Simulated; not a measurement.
**Geometry relaxation, with input and output: MoS2**

System: MoS2 (3 atoms in the cell).
Method: DFT PBEsol, scalar-relativistic, plane waves, PAW, no spin polarisation.

The structure derives from a Materials Project entry. Figures and captions count atoms from 1; the log counts them from 0 in places.

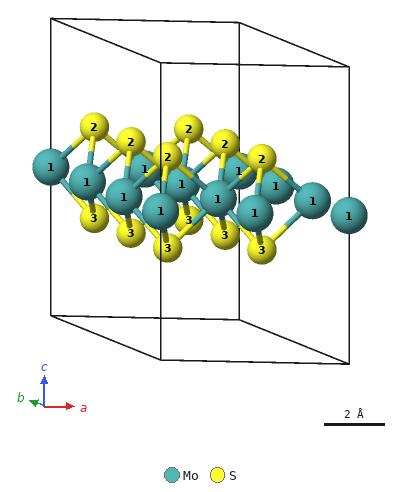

**Figure 1.** The starting structure (ball-and-stick view of the 2 × 3 repeat of the cell, with the vacuum cut short, seen slightly off an axis; atoms are numbered from 1 in the order of the input). An atom can appear more than once, as a periodic image. Near neighbours in the periodic cell (some may lie outside the picture): Mo has 6 S at 2.41 Å; S has 3 Mo at 2.41 Å.

**Results in brief**

| quantity | value |
| --- | --- |
| outcome | converged |
| space group (tolerance 0.01 Å) | P-6m2 (187) |
| electrons treated | 26 |
| free energy | −6670.1422 eV |
| Fermi energy | 0.751 eV |
| gap on the k-point mesh | 1.80 eV |
| pressure | −0.02 GPa |
| final volume | 148.18 Å³ |
| largest force (length of the vector) at the end | 0.001 eV/Å |
| final cell | a = 3.142 Å, b = 3.142 Å, c = 17.337 Å, α = 90.00°, β = 90.00°, γ = 120.00° |
| hardware | 2 threads of Intel Xeon @ 2.50GHz (Skylake/Cascade Lake), 189 GiB of memory available, shared host |
| wall time | 44 s (CPU time 84 s) |
| peak memory | 0.47 GiB |

**Input file**
```yaml
crystal:
  lattice:
    - [3.1841260822, 0.0, 0.0]
    - [-1.5920630411, 2.757534076, 0.0]
    - [0.0, 0.0, 17.33459995]
  atoms:
    - { symbol: Mo, position: [0.0, 0.0, 0.0] }
    - { symbol: S, position: [0.33333333, 0.66666667, 0.08949298] }
    - { symbol: S, position: [0.33333333, 0.66666667, 0.91050702] }
basis:
  ecutwfc: 420
kpoints:
  mp_grid: { grid: [12, 12, 2] }
hamiltonian:
  xc: pbesol
scf:
  occupations: { method: gaussian, width: 0.02 }
output:
  forces: true
  stress: true
  eigenvalues: true
  write_density: true
  write_potential: true
  elf: true
  volumetric_format: npy
relax:
  adjacent_minimum: "off"
  f_tol: 0.005
  max_steps: 80
  cell: { stress_tol: 0.05 }
```

Launch command:
```bash
dft run input.yaml --threads 2 --pin off --max-ram 5120MiB --backend cpu --events-out ev --progress --plain --runs-dir out
```

**Output**
```
Engine: dft, x86_64-unknown-linux-gnu
Pseudopotentials: kind: paw
Pseudopotential: Mo, paw, valence charge 14, recommended cutoff 420 eV (normal), Mo.paw
Pseudopotential: S, paw, valence charge 6, recommended cutoff 420 eV (normal), S.paw
Functional definition: PBEsol
  exchange = pbesol_x
  correlation = pbesol_c
Crystal: 3 atoms, lattice volume = 152.204 Å³
Basis set: ecut = 420 eV, 3021 PW (Γ), exchange–correlation on 48×48×240 points (8 copies of the dense FFT grid, shifted against one another)
Bands: 17, of which v1, the nominal top of the filled ones, is band 13 counted from 1 (12 counted from 0)
Symmetry: 12 space group operations
Space group: P-6m2 (ITA 187), of the structure as read, at distance tolerance 5.3e-5 Å
k-points: 38 of 288 (time reversal used)
Non-local potential: Mo, projectors of the file, l = 0: 3, l = 1: 2, l = 2: 2, l = 3: 1
Non-local potential: S, projectors of the file, l = 0: 2, l = 1: 2, l = 2: 2
PAW form: soft (Blöchl's): semilocal exchange-correlation on the pseudo side does not see the compensation charge
PAW frozen core: Mo, regenerated for the run's functional, and the local potential with it (the file was generated under x = pbe(κ = 0.804, μ = 0.2195149727645171), c = pbe(β = 0.06672455060314922))
PAW frozen core: S, regenerated for the run's functional, and the local potential with it (the file was generated under x = pbe(κ = 0.804, μ = 0.2195149727645171), c = pbe(β = 0.06672455060314922))
PAW one-centre angular grid: Mo, 590 points (default); XC on 64 Gauss nodes
PAW one-centre angular grid: S, 110 points (default); XC on 64 Gauss nodes
Initial density: superposition of atomic densities (neutral atoms: chi_scale 0, normalization atom), corrected by the library's trained network
Initial wavefunctions: pseudopotential atomic-orbital guess
Functional: x = pbesol(κ = 0.804, μ = 0.12345679012345678), c = pbesol(β = 0.046)
SCF iter   1: F=—  HF=-6670.120814 eV  |F-HF|=—  |Δ(HF+E_count)|=         —  Δρ=4.26e-3  dr2=3.34e-2  ethr=1.77e-3  ⟨swp⟩=10.0  Hψ=4666  notcnv=0
preconditioner: auto → none  [insulator: Δε(μ)=1.545 eV  Ē_g=8.043 eV  σ=0.020 eV  W_gap=1.00  n_scr=10 (ndim 8)  ℏωp=12.8 eV  f_vac=0.618  D(μ)=0.00/eV (n_scr^D=0)  ε∞_Penn≈3.5]
SCF iter   2: F=—  HF=-6670.139108 eV  |F-HF|=—  |Δ(HF+E_count)|=   1.83e-2  Δρ=5.37e-3  dr2=1.29e-1  ethr=1.29e-4  ⟨swp⟩=3.5  Hψ=1699  notcnv=0
SCF iter   3: F=—  HF=-6670.122587 eV  |F-HF|=—  |Δ(HF+E_count)|=   1.65e-2  Δρ=1.75e-3  dr2=6.06e-3  ethr=1.29e-4  ⟨swp⟩=3.0  Hψ=1192  notcnv=0
SCF iter   4: F=—  HF=-6670.123486 eV  |F-HF|=—  |Δ(HF+E_count)|=   8.99e-4  Δρ=4.72e-4  dr2=1.24e-4  ethr=2.33e-5  ⟨swp⟩=2.3  Hψ=990  notcnv=0
SCF iter   5: F=—  HF=-6670.123644 eV  |F-HF|=—  |Δ(HF+E_count)|=   1.58e-4  Δρ=5.48e-5  dr2=5.47e-6  ethr=4.78e-7  ⟨swp⟩=2.2  Hψ=1016  notcnv=0
SCF iter   6: F=—  HF=-6670.123580 eV  |F-HF|=—  |Δ(HF+E_count)|=   6.40e-5  Δρ=1.36e-5  dr2=1.35e-7  ethr=2.10e-8  ⟨swp⟩=2.8  Hψ=1231  notcnv=0
SCF iter   7: F=-6670.123580 eV  HF=-6670.123580 eV  |F-HF|=1.48e-8  |Δ(HF+E_count)|=   1.08e-7  Δρ=2.10e-6  dr2=3.83e-9  ethr=3.85e-10  ⟨swp⟩=13.0  Hψ=5715  notcnv=0
SCF 1 converged in 7 iterations: F = -6670.123580 eV  dr2 = 3.83e-9
  greatest PAW one-centre occupation: 0.999 electrons in one spin orbital (limit 2), on the Mo atom at site 0 (counted from 0), in its partial waves of l = 0
relax step   1: F+E_penalty+E_count = -6670.12358038 eV  Δ(F+E_penalty+E_count) = +0.000e0 eV  max|allowed force component| = 1.482e-1 eV/Å  Δτ_max = 0.0000 Å  P = -1.153 GPa  Ω = 152.204 Å³  (7 SCF iters, dr2 threshold 1.00e-7 eV, accepted)
Crystal: 3 atoms, lattice volume = 145.623 Å³
Basis set: ecut = 420 eV, 2829 PW (Γ), exchange–correlation on 48×48×240 points (8 copies of the dense FFT grid, shifted against one another)
Initial density: handed on by an earlier stage of this run
Initial wavefunctions: those handed on with the density
iter 1 solved again at ethr=4.56e-5 eV; its pass at ethr=3.10e-3 eV (dr2=1.19e-2 eV) is discarded
SCF iter   1: F=—  HF=-6670.137347 eV  |F-HF|=—  |Δ(HF+E_count)|=         —  Δρ=2.02e-3  dr2=1.38e-2  ethr=4.56e-5  ⟨swp⟩=2.8  Hψ=5439  notcnv=0
preconditioner: auto → none  [insulator: Δε(μ)=1.900 eV  Ē_g=8.247 eV  σ=0.020 eV  W_gap=1.00  n_scr=10 (ndim 8)  ℏωp=13.1 eV  f_vac=0.614  D(μ)=0.00/eV (n_scr^D=0)  ε∞_Penn≈3.5]
SCF iter   2: F=—  HF=-6670.138556 eV  |F-HF|=—  |Δ(HF+E_count)|=   1.21e-3  Δρ=2.48e-3  dr2=3.24e-2  ethr=4.56e-5  ⟨swp⟩=3.7  Hψ=1439  notcnv=0  recentre
SCF iter   3: F=—  HF=-6670.134916 eV  |F-HF|=—  |Δ(HF+E_count)|=   3.64e-3  Δρ=1.19e-3  dr2=5.27e-3  ethr=4.56e-5  ⟨swp⟩=3.0  Hψ=1196  notcnv=0
SCF iter   4: F=—  HF=-6670.134096 eV  |F-HF|=—  |Δ(HF+E_count)|=   8.20e-4  Δρ=4.52e-4  dr2=1.49e-4  ethr=2.03e-5  ⟨swp⟩=1.9  Hψ=1031  notcnv=0
SCF iter   5: F=—  HF=-6670.134062 eV  |F-HF|=—  |Δ(HF+E_count)|=   3.45e-5  Δρ=5.43e-5  dr2=7.15e-6  ethr=5.73e-7  ⟨swp⟩=2.6  Hψ=1282  notcnv=0
SCF iter   6: F=-6670.134061 eV  HF=-6670.134062 eV  |F-HF|=3.35e-8  |Δ(HF+E_count)|=   3.56e-7  Δρ=2.11e-5  dr2=2.65e-7  ethr=1.15e-9  ⟨swp⟩=12.3  Hψ=6453  notcnv=0
SCF 2 converged in 6 iterations: F = -6670.134061 eV  dr2 = 2.65e-7
relax step   2: F+E_penalty+E_count = -6670.13406148 eV  Δ(F+E_penalty+E_count) = -1.048e-2 eV  max|allowed force component| = 1.770e-1 eV/Å  Δτ_max = 0.0251 Å  P = +0.234 GPa  Ω = 145.623 Å³  energy of the carried Pulay correction = +1.828e-4 eV  (6 SCF iters, dr2 threshold 3.00e-7 eV, accepted)
Crystal: 3 atoms, lattice volume = 148.179 Å³
Basis set: ecut = 420 eV, 2865 PW (Γ), exchange–correlation on 48×48×240 points (8 copies of the dense FFT grid, shifted against one another)
iter 1 solved again at ethr=8.51e-6 eV; its pass at ethr=3.10e-3 eV (dr2=2.21e-3 eV) is discarded
SCF iter   1: F=—  HF=-6670.142927 eV  |F-HF|=—  |Δ(HF+E_count)|=         —  Δρ=1.05e-3  dr2=2.08e-3  ethr=8.51e-6  ⟨swp⟩=2.3  Hψ=5198  notcnv=0
preconditioner: auto → none  [insulator: Δε(μ)=1.796 eV  Ē_g=8.204 eV  σ=0.020 eV  W_gap=1.00  n_scr=10 (ndim 8)  ℏωp=12.9 eV  f_vac=0.618  D(μ)=0.00/eV (n_scr^D=0)  ε∞_Penn≈3.5]
SCF iter   2: F=—  HF=-6670.142460 eV  |F-HF|=—  |Δ(HF+E_count)|=   4.67e-4  Δρ=5.23e-4  dr2=8.72e-4  ethr=7.99e-6  ⟨swp⟩=2.1  Hψ=1082  notcnv=0
SCF iter   3: F=—  HF=-6670.142544 eV  |F-HF|=—  |Δ(HF+E_count)|=   8.36e-5  Δρ=6.02e-4  dr2=1.54e-3  ethr=3.35e-6  ⟨swp⟩=2.0  Hψ=1017  notcnv=0
SCF iter   4: F=—  HF=-6670.142331 eV  |F-HF|=—  |Δ(HF+E_count)|=   2.13e-4  Δρ=2.03e-4  dr2=3.52e-5  ethr=3.35e-6  ⟨swp⟩=2.0  Hψ=847  notcnv=0
SCF iter   5: F=—  HF=-6670.142277 eV  |F-HF|=—  |Δ(HF+E_count)|=   5.48e-5  Δρ=3.47e-5  dr2=7.12e-7  ethr=1.35e-7  ⟨swp⟩=2.1  Hψ=993  notcnv=0
SCF iter   6: F=-6670.142277 eV  HF=-6670.142277 eV  |F-HF|=3.30e-8  |Δ(HF+E_count)|=   3.99e-7  Δρ=9.65e-6  dr2=6.35e-8  ethr=1.15e-9  ⟨swp⟩=13.9  Hψ=6147  notcnv=0
SCF 3 converged in 6 iterations: F = -6670.142277 eV  dr2 = 6.35e-8
relax step   3: F+E_penalty+E_count = -6670.14227693 eV  Δ(F+E_penalty+E_count) = -8.215e-3 eV  max|allowed force component| = 8.503e-4 eV/Å  Δτ_max = 0.0185 Å  P = -0.023 GPa  Ω = 148.179 Å³  energy of the carried Pulay correction = +1.109e-4 eV  (6 SCF iters, dr2 threshold 3.00e-7 eV, accepted)
Initial wavefunctions: pseudopotential atomic-orbital guess (no wavefunctions were taken with the density)
iter 1 solved again at ethr=1.01e-7 eV; its pass at ethr=3.10e-3 eV (dr2=2.64e-5 eV) is discarded
SCF iter   1: F=—  HF=-6670.142212 eV  |F-HF|=—  |Δ(HF+E_count)|=         —  Δρ=2.32e-5  dr2=1.74e-7  ethr=1.01e-7  ⟨swp⟩=4.6  Hψ=7295  notcnv=0
preconditioner: auto → none  [insulator: Δε(μ)=1.803 eV  Ē_g=8.210 eV  σ=0.020 eV  W_gap=1.00  n_scr=10 (ndim 8)  ℏωp=12.9 eV  f_vac=0.618  D(μ)=0.00/eV (n_scr^D=0)  ε∞_Penn≈3.5]
SCF iter   2: F=—  HF=-6670.142165 eV  |F-HF|=—  |Δ(HF+E_count)|=   4.64e-5  Δρ=1.07e-5  dr2=3.98e-8  ethr=6.69e-10  ⟨swp⟩=2.3  Hψ=1170  notcnv=0
SCF iter   3: F=—  HF=-6670.142165 eV  |F-HF|=—  |Δ(HF+E_count)|=   3.31e-8  Δρ=7.54e-6  dr2=2.27e-7  ethr=1.53e-10  ⟨swp⟩=2.3  Hψ=1046  notcnv=0  recentre
SCF iter   4: F=—  HF=-6670.142165 eV  |F-HF|=—  |Δ(HF+E_count)|=   3.09e-8  Δρ=2.01e-6  dr2=4.67e-9  ethr=1.53e-10  ⟨swp⟩=2.7  Hψ=1209  notcnv=0
SCF iter   5: F=—  HF=-6670.142165 eV  |F-HF|=—  |Δ(HF+E_count)|=  3.18e-11  Δρ=6.54e-7  dr2=1.23e-10  ethr=1.80e-11  ⟨swp⟩=2.2  Hψ=824  notcnv=0
SCF iter   6: F=-6670.142165 eV  HF=-6670.142165 eV  |F-HF|=3.64e-12  |Δ(HF+E_count)|=  1.06e-10  Δρ=5.24e-8  dr2=1.76e-12  ethr=1.00e-12  ⟨swp⟩=8.7  Hψ=3909  notcnv=0
SCF 4 converged in 6 iterations: F = -6670.142165 eV  dr2 = 1.76e-12
relax step   4: F+E_penalty+E_count = -6670.14216546 eV  Δ(F+E_penalty+E_count) = +1.115e-4 eV  max|allowed force component| = 8.509e-4 eV/Å  Δτ_max = 0.0000 Å  P = -0.023 GPa  Ω = 148.179 Å³  stress off target by 3.25e-2 GPa  SCF on the basis re-selected at this cell (its energy is not comparable with the rows above)  (6 SCF iters)
```

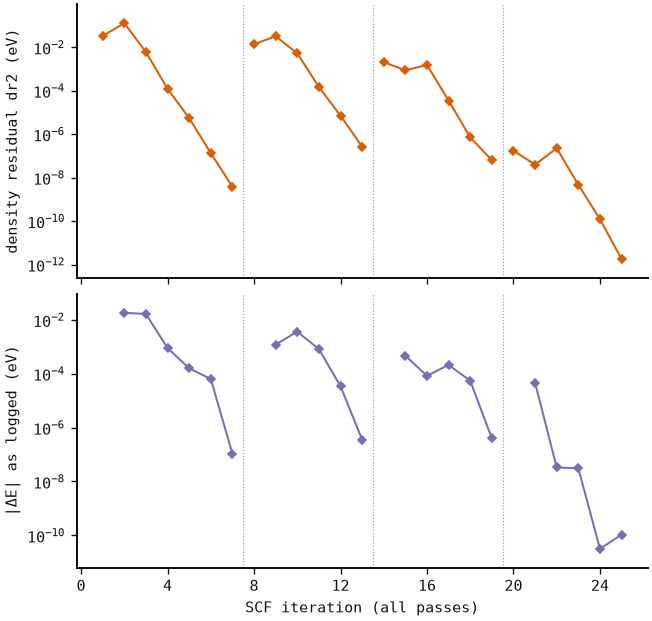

**Figure 2.** Convergence of the self-consistent field: density residual dr2 and size of the energy change against the SCF iteration. The dotted lines part the SCF passes of the relaxation: geometry steps, rejected trials and re-solves on a re-selected basis. The passes take 7, 6, 6 and 6 iterations.

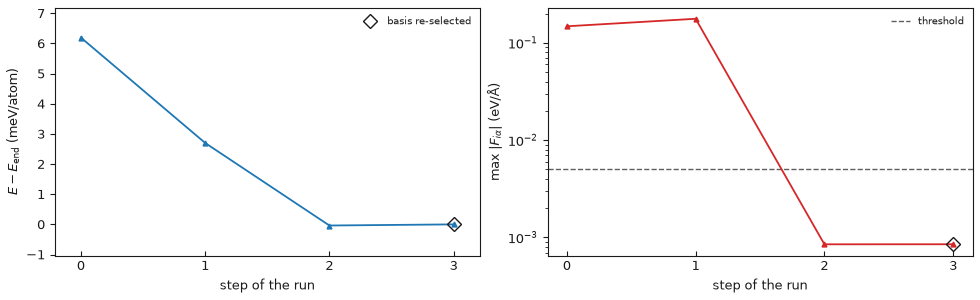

**Figure 3.** Progress of the relaxation, step by step (the first geometry is step 0 here and step 1 in the log).

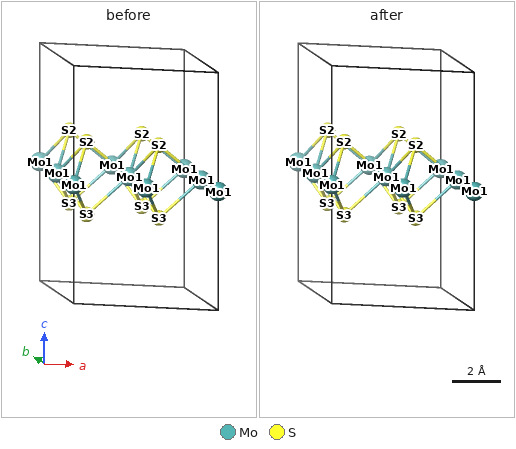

**Figure 4.** Before (left) and after (right) the relaxation, at one scale (ball-and-stick view of the 2 × 2 repeat of the cell, with the vacuum cut short, seen slightly off an axis). The largest moves relative to the cell, 0.007 Å, are those of S2 and S3. Mo stays in place. In the plane the drawn cell goes a 6.368 → 6.283 Å (−1.3 %), b 6.368 → 6.283 Å (−1.3 %). Distances before and after: Mo1–S2 2.405 → 2.391 Å. The space group stays P-6m2 (No. 187). The energy falls by 6.2 meV per atom in 2 geometry steps. Largest force component: 0.15 eV/Å at the start, 0.00085 eV/Å at the end. A last SCF at the same geometry on a re-selected plane-wave basis shifts the energy by +0.0 meV per atom. (Atoms are counted from 1 in the order of the input.)

```
basis re-selected at this cell: Δ(F+E_penalty+E_count) = +1.115e-4 eV, ΔP = +0.000 GPa vs the last step (what re-selecting the basis moved, of the pressure what is left beyond the Pulay correction that the steps carried, after the strain that the cell walked since its last selection, with what the two solves' SCF thresholds leave and, on support functions, any second-order correction that the steps lacked; it is no measure of the basis error at this ecutwfc). This SCF's stress stands 3.25e-2 GPa from its target on what of the cell is left free (relax.cell.stress_tol is 5.00e-2 GPa) and its largest allowed force component is 8.51e-4 eV/Å (relax.f_tol is 5.00e-3 eV/Å): within both
SCF converged after 6 iterations
Free energy (F): -6670.142165 eV
Harris-Foulkes:  -6670.142165 eV  (|F-HF|=3.64e-12)
Internal energy: -6670.142165 eV  (E = F + TS)
E sigma→0 (E₀):  -6670.142165 eV
Fermi energy:    0.750975 eV
--- Per-component energies (eV) ---
  E_band       = -425.437003
  E_kinetic    = 656.602343
  E_local      = -13351.045572  (includes V_loc(G=0)·N_el)
  E_nonlocal   = 201.394542
  E_hartree    = 6313.431908
  E_xc         = -375.663623
  E_vxc        = -404.516076  (∫ρ·V_xc dr)
  E_paw        = -4311.917104  (= ΣΔE_a)
  E_vpaw       = -154.736044  (= ΣTr[D̂ρ^β])
  E_aug_tail   = 0.000031  (compensation charges beyond the density's cutoff)
  E_ewald      = 4196.722113
  E_core_change = 0.333198  (= ΣΔE_core)
  E_smearing   = -0.000000  (= −TS)
  E_closure    = 0.000000  (closes the sum)
  Σ components = -6670.142165   (vs F -6670.142165, Δ=0.00e0)
--- Forces (eV/Å), atoms counted from 1 ---
  atom   1  Mo    -0.00000000    -0.00000000    -0.00000000
  atom   2  S      0.00000000    -0.00000000    -0.00085088
  atom   3  S      0.00000000    -0.00000000     0.00085088
  max |Σ_I F_I| component: 7.86e-17 eV/Å
--- Stress (GPa, compression-positive) ---
       -0.032526       0.000000      -0.000000
        0.000000      -0.032526      -0.000000
       -0.000000      -0.000000      -0.002806
  P = ⅓ Tr σ = -0.0226 GPa (-0.226 kbar)
--- Band table (eV; the first three rows and the last of 38) ---
  k-point 0: bands = ["-60.8529", "-35.0596", "-34.7947", "-34.7947", "-14.3745", "-13.0079", "-5.9177", "-2.7692", "-2.7692", "-1.9937", "-1.6105", "-1.6105", "-0.2182", "2.7446", "2.7446", "3.0220", "3.0220"]
  k-point 1: bands = ["-60.8529", "-35.0596", "-34.7947", "-34.7947", "-14.3745", "-13.0079", "-5.9177", "-2.7692", "-2.7692", "-1.9938", "-1.6105", "-1.6105", "-0.2182", "2.7446", "2.7446", "3.0220", "3.0220"]
  k-point 2: bands = ["-60.8499", "-35.0537", "-34.8245", "-34.8014", "-14.2649", "-12.9633", "-5.7945", "-3.0084", "-2.6545", "-2.4724", "-1.7832", "-1.2965", "-0.2615", "2.5974", "2.7107", "2.8966", "2.9342"]
  k-point 37: bands = ["-60.8019", "-35.1202", "-35.0702", "-34.9598", "-12.0569", "-12.0332", "-5.7398", "-4.8724", "-4.3471", "-3.7120", "-3.0931", "-2.3228", "-0.1504", "1.6523", "2.9079", "3.5631", "4.9750"]
--- Relaxed structure (3 steps of the walk, 3 accepted, 1 SCFs on fresh bases) ---
  F+E_penalty+E_count = -6670.14216546 eV   max|allowed force component| = 8.509e-4 eV/Å   (the final SCF, on the basis selected at the relaxed cell)
  cell:  # Å, volume = 148.1789 Å³
    - [3.14150027252195, 0.0, 0.0]
    - [-1.570750136260975, 2.7206190419997456, 0.0]
    - [0.0, 0.0, 17.337304775381483]
  atoms:
    - { symbol: Mo, position: [3.7007434429898756e-17, 3.2895496857430804e-17, 0.0] }
    - { symbol: S, position: [0.3333333333333334, 0.6666666666666667, 0.08986905512031775] }
    - { symbol: S, position: [0.3333333333333334, 0.6666666666666667, 0.9101309448796824] }
```

**Trajectory as extended XYZ (Å, eV, eV/Å), 4 frames, from step=1 to step=4**
```
3
Lattice="3.1841 0.0000 0.0000 -1.5921 2.7575 0.0000 0.0000 0.0000 17.3346" Properties=species:S:1:pos:R:3:forces:R:3 step=1 energy=-6670.12358 pressure_GPa=-1.15
Mo    0.0000    0.0000    0.0000    0.0000   0.0000   0.0000
S     0.0000    1.8384    1.5513    0.0000   0.0000  -0.1482
S     0.0000    1.8384   15.7833    0.0000   0.0000   0.1482
3
Lattice="3.1141 0.0000 0.0000 -1.5571 2.6969 0.0000 0.0000 0.0000 17.3393" Properties=species:S:1:pos:R:3:forces:R:3 step=2 energy=-6670.13406 pressure_GPa=0.23
Mo    0.0000    0.0000    0.0000    0.0000   0.0000   0.0000
S     0.0000    1.7979    1.5768    0.0000   0.0000  -0.1770
S     0.0000    1.7979   15.7625    0.0000   0.0000   0.1770
3
Lattice="3.1415 0.0000 0.0000 -1.5708 2.7206 0.0000 0.0000 0.0000 17.3373" Properties=species:S:1:pos:R:3:forces:R:3 step=3 energy=-6670.14228 pressure_GPa=-0.02
Mo    0.0000    0.0000    0.0000    0.0000   0.0000   0.0000
S     0.0000    1.8137    1.5581    0.0000   0.0000  -0.0008
S     0.0000    1.8137   15.7792    0.0000   0.0000   0.0008
3
Lattice="3.1415 0.0000 0.0000 -1.5708 2.7206 0.0000 0.0000 0.0000 17.3373" Properties=species:S:1:pos:R:3:forces:R:3 step=4 energy=-6670.14217 pressure_GPa=-0.02
Mo    0.0000    0.0000    0.0000    0.0000   0.0000   0.0000
S     0.0000    1.8137    1.5581    0.0000   0.0000  -0.0009
S     0.0000    1.8137   15.7792    0.0000   0.0000   0.0009
```

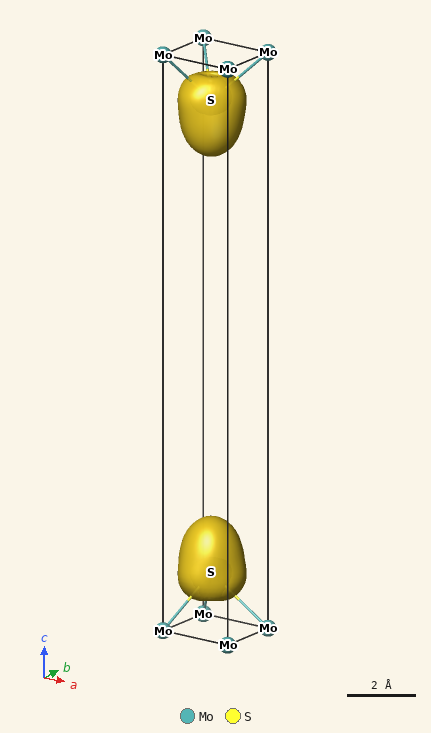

**Figure 5.** Isosurface of the ELF at 0.75 (yellow), seen slightly off an axis. Only the valence region is drawn (cores and ρ < 0.01 e/Å³ removed). Sticks mark near contacts. The outline is the cell set on symmetry axes. Values along some short contacts: Mo–S (2.39 Å): the ELF is about 0.45 at the midpoint. The fields are those of the smooth PAW valence density.

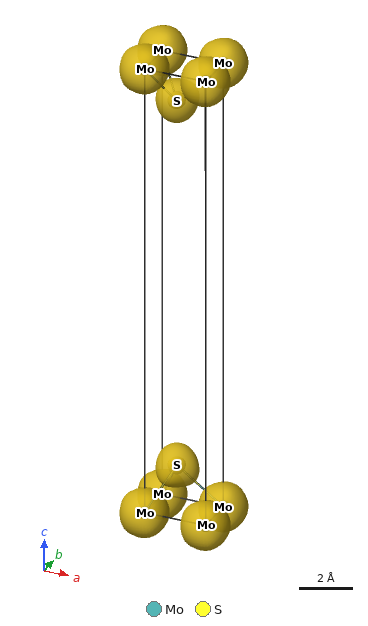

**Figure 6.** Isosurface of the valence charge density (pseudo) at 0.8 e/Å³ (yellow), seen slightly off an axis. Sticks mark near contacts. The outline is the cell set on symmetry axes. At this value the density breaks into separate islands; it holds about 55 % of the electrons treated as valence (semicore included). It is pinched off along the Mo–S (2.39 Å) contacts. On the grid the lowest density along these lines, outside the cores, is 0.62 e/Å³ (Mo–S, 2.39 Å).
